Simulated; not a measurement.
## Geometry relaxation of Si$_{16}$C$_{17}$ (part 3 of 3)

The same run, continued: Si$_{16}$C$_{17}$ (defect cell, 33 atoms in the cell); DFT PBE, scalar-relativistic, plane waves, PAW, no spin polarisation; cutoff 420 eV, 2×2×2 k-mesh, Gaussian smearing of 0.02 eV. The structure derives from a Materials Project entry. It belongs to a series of runs on one base structure; here: C interstitial, charge +0, atoms relaxed.

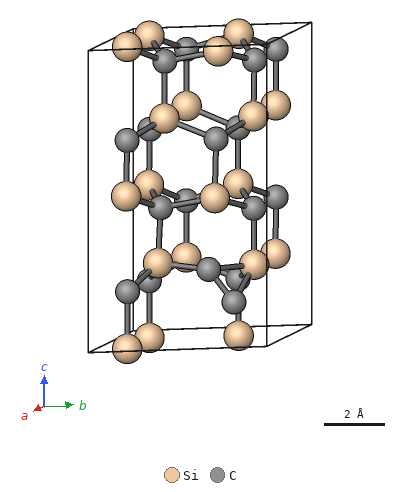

Fig. 1: The geometry at step 10 of the log (ball-and-stick view of the cell of the calculation, seen slightly off an axis).

**Trajectory as extended XYZ, continued**
```
33
Lattice="6.1839 0.0000 0.0000 -3.0919 5.3554 0.0000 0.0000 0.0000 10.1486" Properties=species:S:1:pos:R:3:forces:R:3 step=5 energy=-14436.68413
Si    0.0074    1.8325    2.5343   -0.1136  -0.1925  -0.1463
Si   -0.0009    1.7796    7.6063   -0.0151  -0.0005  -0.1296
Si   -1.4569    4.5316    2.5722   -0.6666   0.5163  -0.4957
Si   -1.5329    4.4619    7.5772   -0.0057  -0.0239  -0.1296
Si    3.0872    1.8853    2.6130    0.0833  -0.2290  -0.2357
Si    3.0898    1.7746    7.6001    0.0045  -0.0065  -0.1682
Si    1.4685    4.5339    2.5789    0.5496   0.8181  -0.6247
Si    1.5279    4.4602    7.5714   -0.0071  -0.0143  -0.1036
Si    1.5417    0.9336    5.0727    0.0031  -0.0356  -0.0488
Si    1.5129    0.8339   10.1675    0.2497   0.0942  -0.0177
Si   -0.0020    3.5849    5.0572    0.0223   0.0227  -0.0766
Si   -0.0036    3.5317   10.0932    0.0311   0.0923   0.3074
Si    4.6416    0.9357    5.0725    0.0043  -0.0505  -0.0665
Si    4.6584    0.8361   10.1617   -0.2052   0.0181   0.1263
Si    3.0934    3.6029    5.0734   -0.0129   0.0719  -0.1328
Si    3.0909    3.5202    9.9845   -0.1020   0.7827   0.3846
C     0.0000    1.8142    4.4265    0.0311   0.0549   0.1220
C    -0.0043    1.7589    9.5098   -0.0090  -0.3448   0.0873
C    -1.5460    4.5032    4.4360    0.0120  -0.0309   0.0914
C    -1.5094    4.4090    9.4569   -0.3831   0.1931   0.0806
C     3.0919    1.8331    4.4700   -0.0206  -0.1895   0.2102
C     3.0865    1.7260    9.4812   -0.0139  -0.1158   0.2132
C     1.5475    4.5045    4.4385    0.0054  -0.0925   0.1061
C     1.4957    4.4053    9.4460    0.4912   0.2479   0.1381
C     1.6113    1.0006    1.9333   -0.2719   0.0558  -0.0923
C     1.5410    0.8943    6.9612    0.0114   0.0347   0.1350
C     0.0130    3.6187    1.8776   -0.0228  -0.1546  -0.1327
C    -0.0040    3.5621    6.9306    0.0115  -0.0239   0.1840
C     4.5743    1.0217    1.9358    0.1621   0.0575  -0.1367
C     4.6407    0.8944    6.9615   -0.0254   0.0450   0.1097
C     3.1130    3.5227    1.9414    0.1601  -1.5383   0.6804
C     3.0908    3.5808    6.9657    0.0039  -0.0816   0.0886
C    -0.0384   -0.5218    1.4074    0.0383   0.0194  -0.3266
33
Lattice="6.1839 0.0000 0.0000 -3.0919 5.3554 0.0000 0.0000 0.0000 10.1486" Properties=species:S:1:pos:R:3:forces:R:3 step=7 energy=-14437.41440
Si   -0.0070    1.8475    2.5294    0.0887  -0.0592  -0.0570
Si   -0.0033    1.8113    7.6015   -0.0056   0.0203   0.0297
Si   -1.5233    4.5218    2.5304    0.3579   0.0707   0.1352
Si   -1.5300    4.4947    7.5573   -0.0697   0.0060  -0.0575
Si    3.0827    1.6250    2.6874   -0.1170  -0.5272   0.1391
Si    3.0870    1.8230    7.5830    0.0007   0.0636  -0.0654
Si    1.5258    4.5573    2.5143   -0.1970  -0.1445   0.1351
Si    1.5266    4.4983    7.5595    0.0666   0.0031  -0.0429
Si    1.5248    0.8864    5.0904   -0.0733   0.0831  -0.0419
Si    1.5736    0.9607   10.1271   -0.2921  -0.0522   0.2276
Si    0.0029    3.5839    5.0375   -0.0256  -0.0831  -0.0486
Si   -0.0015    3.6250   10.0933    0.0178  -0.0653   0.1041
Si    4.6555    0.8870    5.0876    0.0738   0.0729  -0.0138
Si    4.5942    0.9728   10.1287    0.3288  -0.1005   0.1746
Si    3.0914    3.5487    5.0262    0.0024  -0.0535  -0.1758
Si    3.0862    3.7341    9.9875    0.0619   0.1518  -1.0832
C    -0.0019    1.8033    4.4277   -0.0020  -0.0626   0.0752
C    -0.0058    1.8212    9.5161    0.0171   0.1981  -0.0058
C    -1.5573    4.4732    4.4192   -0.0731  -0.0200   0.0074
C    -1.5025    4.5391    9.4303    0.1056  -0.0502  -0.0336
C     3.0896    1.7121    4.5204   -0.0056   0.1038   0.2296
C     3.0821    1.8909    9.4938   -0.0032   0.2553   0.0687
C     1.5602    4.4733    4.4069    0.0850   0.0126   0.0191
C     1.4991    4.5496    9.4343   -0.2054  -0.1056  -0.0758
C     1.5597    0.9724    1.9116   -0.0500  -0.1293  -0.2017
C     1.5367    0.9231    6.9737   -0.0731   0.0162   0.0387
C     0.0090    3.6346    1.8738    0.0009  -0.0298  -0.1988
C     0.0006    3.5911    6.9301   -0.0111  -0.0434  -0.0491
C     4.6064    0.9894    1.9085    0.1990  -0.2054  -0.2510
C     4.6393    0.9249    6.9723    0.0859   0.0197   0.0405
C     3.1311    3.1939    2.1233    0.0644   1.8067   0.4880
C     3.0886    3.6011    6.9417    0.0068   0.0690   0.0315
C     0.0066   -0.9042    1.4908   -0.3595  -1.2207   0.4577
33
Lattice="6.1839 0.0000 0.0000 -3.0919 5.3554 0.0000 0.0000 0.0000 10.1486" Properties=species:S:1:pos:R:3:forces:R:3 step=10 energy=-14437.94981 accepted=F
Si   -0.0038    1.8205    2.5182    0.0032   0.0665   0.0624
Si    0.0003    1.8325    7.6044   -0.0030   0.0556  -0.0441
Si   -1.5065    4.5099    2.5441    0.3081   0.2558   0.1662
Si   -1.5389    4.5110    7.5273    0.1228   0.0300   0.0217
Si    3.0880    1.6199    2.6871   -0.0071   0.2135  -0.0129
Si    3.0917    1.8396    7.5547    0.0004  -0.0286  -0.0479
Si    1.4958    4.5256    2.5323   -0.1500   0.2289   0.0449
Si    1.5368    4.5120    7.5255   -0.1351   0.0373   0.0246
Si    1.5256    0.9191    5.1034    0.0097   0.0002   0.0057
Si    1.5491    0.9418   10.1194    0.1833   0.0065  -0.0722
Si    0.0001    3.6042    5.0429    0.0268   0.0248  -0.0134
Si   -0.0021    3.6211   10.0860   -0.0168   0.0705  -0.0377
Si    4.6603    0.9171    5.0995   -0.0068  -0.0159   0.0018
Si    4.6277    0.9441   10.1179   -0.1883   0.0297  -0.0753
Si    3.0961    3.5703    4.9328   -0.0278   0.1095   0.3137
Si    3.0862    3.6843    9.8646   -0.0664   0.4872   0.0749
C    -0.0002    1.8212    4.4202    0.0127   0.0234  -0.0198
C    -0.0016    1.8333    9.5105   -0.0200  -0.0907   0.0365
C    -1.5263    4.5260    4.4425    0.0615  -0.0768   0.0506
C    -1.5009    4.5339    9.4100   -0.0905  -0.0076  -0.1525
C     3.0934    1.7119    4.5527    0.0061   0.1443  -0.2161
C     3.0881    1.8537    9.4752    0.0072   0.0357   0.2901
C     1.5329    4.5204    4.4283   -0.0355  -0.0951   0.0526
C     1.4901    4.5369    9.4043    0.1286   0.0250  -0.1605
C     1.5562    0.9392    1.8910   -0.0688  -0.0060   0.0848
C     1.5273    0.9495    6.9787    0.0708  -0.0702   0.0247
C    -0.0016    3.6005    1.8524    0.0274   0.0293   0.0921
C    -0.0008    3.6030    6.9251    0.0167   0.0138   0.0396
C     4.6167    0.9533    1.8891    0.0506  -0.0551   0.0498
C     4.6578    0.9499    6.9758   -0.0832  -0.0832   0.0147
C     3.1333    3.3732    2.5336   -0.2389  -0.9905  -0.6131
C     3.0912    3.6194    6.9154   -0.0070  -0.0257  -0.1154
C    -0.0349   -1.1320    1.4502    0.1090  -0.3437   0.1291
33
Lattice="6.1839 0.0000 0.0000 -3.0919 5.3554 0.0000 0.0000 0.0000 10.1486" Properties=species:S:1:pos:R:3:forces:R:3 step=12 energy=-14438.03003 accepted=F
Si   -0.0009    1.8234    2.5249   -0.0354  -0.0081  -0.0132
Si   -0.0038    1.8359    7.6054    0.0029   0.0024   0.0016
Si   -1.5104    4.5112    2.5359    0.1177   0.0084   0.1196
Si   -1.5285    4.5207    7.5261   -0.1595  -0.0784  -0.0813
Si    3.0938    1.5794    2.6928   -0.0244  -0.0214  -0.0130
Si    3.0882    1.8425    7.5651   -0.0042   0.1584  -0.0137
Si    1.5157    4.5099    2.5369   -0.1053   0.0294   0.0441
Si    1.5227    4.5208    7.5226    0.1614  -0.0775  -0.0632
Si    1.5237    0.9084    5.0992   -0.1406  -0.1425   0.0796
Si    1.5627    0.9696   10.1302    0.0046   0.0309  -0.1739
Si    0.0004    3.5942    5.0345   -0.0469   0.0154   0.0464
Si   -0.0014    3.6413   10.0895   -0.0119  -0.0179  -0.0905
Si    4.6524    0.9085    5.0974    0.1153  -0.0831   0.1021
Si    4.6139    0.9702   10.1259    0.0043   0.0111  -0.1058
Si    3.0916    3.5499    4.9434    0.0408   0.2064   0.2992
Si    3.0878    3.7457    9.8645   -0.0156  -0.0519  -0.1621
C    -0.0045    1.8104    4.4220    0.0274   0.0403  -0.0027
C    -0.0034    1.8481    9.5165    0.0060  -0.0374   0.0381
C    -1.5353    4.5046    4.4308   -0.0280   0.0176   0.0258
C    -1.4951    4.5647    9.3990    0.0394   0.0324   0.0840
C     3.0856    1.6949    4.5498    0.0889   0.1458  -0.1831
C     3.0879    1.9002    9.4964   -0.0005  -0.0494   0.0335
C     1.5378    4.5038    4.4330    0.0110  -0.0298  -0.0931
C     1.4877    4.5653    9.3937   -0.0033   0.0485   0.1198
C     1.5558    0.9363    1.9013   -0.0814  -0.0183  -0.0742
C     1.5251    0.9507    6.9781    0.0829   0.0362  -0.0256
C     0.0023    3.6062    1.8582    0.0208  -0.0252   0.0189
C    -0.0035    3.6039    6.9185    0.0178   0.0105   0.0607
C     4.6282    0.9305    1.9004    0.0846   0.0542  -0.0851
C     4.6505    0.9518    6.9765   -0.0605   0.0174  -0.0261
C     3.1166    3.2929    2.4750   -0.1051  -0.1873   0.0175
C     3.0903    3.6233    6.9137   -0.0165  -0.0390   0.0173
C    -0.0067   -1.1533    1.4581    0.0133   0.0019   0.0977
33
Lattice="6.1839 0.0000 0.0000 -3.0919 5.3554 0.0000 0.0000 0.0000 10.1486" Properties=species:S:1:pos:R:3:forces:R:3 step=14 energy=-14438.04293
Si   -0.0013    1.8202    2.5232   -0.0009   0.0010  -0.0008
Si   -0.0013    1.8379    7.6038    0.0008  -0.0011  -0.0007
Si   -1.5139    4.5063    2.5397    0.0027   0.0006  -0.0016
Si   -1.5308    4.5221    7.5247   -0.0007   0.0005   0.0014
Si    3.0904    1.5703    2.6884    0.0005   0.0001  -0.0007
Si    3.0905    1.8486    7.5648    0.0016   0.0008   0.0009
Si    1.5110    4.5071    2.5391   -0.0005  -0.0015   0.0009
Si    1.5282    4.5222    7.5249    0.0003  -0.0015   0.0007
Si    1.5252    0.9097    5.0996   -0.0004   0.0006  -0.0005
Si    1.5641    0.9696   10.1197    0.0009   0.0002   0.0005
Si   -0.0012    3.5971    5.0388    0.0007   0.0022   0.0000
Si   -0.0015    3.6402   10.0866    0.0013  -0.0001   0.0009
Si    4.6563    0.9095    5.0995    0.0011   0.0005  -0.0012
Si    4.6168    0.9697   10.1198    0.0007   0.0013  -0.0004
Si    3.0908    3.5607    4.9625   -0.0001   0.0005  -0.0020
Si    3.0905    3.7436    9.8630   -0.0019  -0.0017   0.0018
C    -0.0012    1.8140    4.4227   -0.0006  -0.0023   0.0005
C    -0.0014    1.8471    9.5135   -0.0010  -0.0003   0.0017
C    -1.5390    4.5063    4.4345    0.0008  -0.0003   0.0004
C    -1.4932    4.5654    9.3982    0.0004  -0.0005  -0.0004
C     3.0908    1.7048    4.5457   -0.0017  -0.0026   0.0009
C     3.0905    1.8986    9.4937   -0.0002   0.0007   0.0001
C     1.5367    4.5062    4.4340   -0.0017   0.0009   0.0014
C     1.4902    4.5654    9.3983    0.0002   0.0010  -0.0010
C     1.5506    0.9288    1.8937    0.0003   0.0009  -0.0006
C     1.5306    0.9547    6.9770   -0.0007  -0.0005   0.0001
C    -0.0013    3.6026    1.8591   -0.0014   0.0003   0.0004
C    -0.0012    3.6071    6.9234   -0.0003   0.0010   0.0003
C     4.6303    0.9294    1.8936    0.0008  -0.0003  -0.0018
C     4.6507    0.9547    6.9770   -0.0014   0.0008   0.0000
C     3.0914    3.2807    2.4729   -0.0002   0.0093  -0.0076
C     3.0906    3.6258    6.9187    0.0002   0.0000   0.0012
C    -0.0019   -1.1602    1.4615    0.0004  -0.0103   0.0053
```

This output came from the following input.

**The input**
```yaml
crystal:
  lattice:
    - [6.1838730322, 0.0, 0.0]
    - [-3.0919365161, 5.3553911397, 0.0]
    - [0.0, 0.0, 10.1485845858]
  atoms:
    - { symbol: Si, position: [0.1666666667, 0.3333333333, 0.2497908536] }
    - { symbol: Si, position: [0.1666666667, 0.3333333333, 0.7497908536] }
    - { symbol: Si, position: [0.1666666667, 0.8333333333, 0.2497908536] }
    - { symbol: Si, position: [0.1666666667, 0.8333333333, 0.7497908536] }
    - { symbol: Si, position: [0.6666666667, 0.3333333333, 0.2497908536] }
    - { symbol: Si, position: [0.6666666667, 0.3333333333, 0.7497908536] }
    - { symbol: Si, position: [0.6666666667, 0.8333333333, 0.2497908536] }
    - { symbol: Si, position: [0.6666666667, 0.8333333333, 0.7497908536] }
    - { symbol: Si, position: [0.3333333333, 0.1666666667, 0.4997908536] }
    - { symbol: Si, position: [0.3333333333, 0.1666666667, 0.9997908536] }
    - { symbol: Si, position: [0.3333333333, 0.6666666667, 0.4997908536] }
    - { symbol: Si, position: [0.3333333333, 0.6666666667, 0.9997908536] }
    - { symbol: Si, position: [0.8333333333, 0.1666666667, 0.4997908536] }
    - { symbol: Si, position: [0.8333333333, 0.1666666667, 0.9997908536] }
    - { symbol: Si, position: [0.8333333333, 0.6666666667, 0.4997908536] }
    - { symbol: Si, position: [0.8333333333, 0.6666666667, 0.9997908536] }
    - { symbol: C, position: [0.1666666667, 0.3333333333, 0.4377091464] }
    - { symbol: C, position: [0.1666666667, 0.3333333333, 0.9377091464] }
    - { symbol: C, position: [0.1666666667, 0.8333333333, 0.4377091464] }
    - { symbol: C, position: [0.1666666667, 0.8333333333, 0.9377091464] }
    - { symbol: C, position: [0.6666666667, 0.3333333333, 0.4377091464] }
    - { symbol: C, position: [0.6666666667, 0.3333333333, 0.9377091464] }
    - { symbol: C, position: [0.6666666667, 0.8333333333, 0.4377091464] }
    - { symbol: C, position: [0.6666666667, 0.8333333333, 0.9377091464] }
    - { symbol: C, position: [0.3333333333, 0.1666666667, 0.1877091464] }
    - { symbol: C, position: [0.3333333333, 0.1666666667, 0.6877091464] }
    - { symbol: C, position: [0.3333333333, 0.6666666667, 0.1877091464] }
    - { symbol: C, position: [0.3333333333, 0.6666666667, 0.6877091464] }
    - { symbol: C, position: [0.8333333333, 0.1666666667, 0.1877091464] }
    - { symbol: C, position: [0.8333333333, 0.1666666667, 0.6877091464] }
    - { symbol: C, position: [0.8333333333, 0.6666666667, 0.1877091464] }
    - { symbol: C, position: [0.8333333333, 0.6666666667, 0.6877091464] }
    - { symbol: C, position: [-0.0183047787, -0.0224053751, 0.1076166032] }
basis:
  ecutwfc: 420
  xc_grid: 2
kpoints:
  mp_grid: { grid: [2, 2, 2], shift: [0.0, 0.0, 0.0] }
hamiltonian:
  xc: pbe
scf:
  occupations: { method: gaussian, width: 0.02 }
output:
  forces: true
  stress: false
  eigenvalues: true
relax:
  adjacent_minimum: "off"
  f_tol: 0.02
  max_steps: 60
```

Command:
```bash
dft run input.yaml --threads 4 --pin off --max-ram 10240MiB --backend cpu --events-out ev --progress --plain --runs-dir out
```

**Results in brief**

- outcome: converged
- electrons treated: 132
- free energy: −14438.0429 eV
- Fermi energy: 11.136 eV
- gap on the k-point mesh: none (metallic)
- final volume: 336.09 Å³
- largest force (length of the vector) at the end: 0.012 eV/Å
- hardware: 4 threads of Arm Neoverse V1, 24 GiB of memory available, shared host
- wall time: 76 s (CPU time 4.9 min)
- peak memory: 1.1 GiB

The k-point mesh may be coarse for a cell of this size, so the results may not be converged.
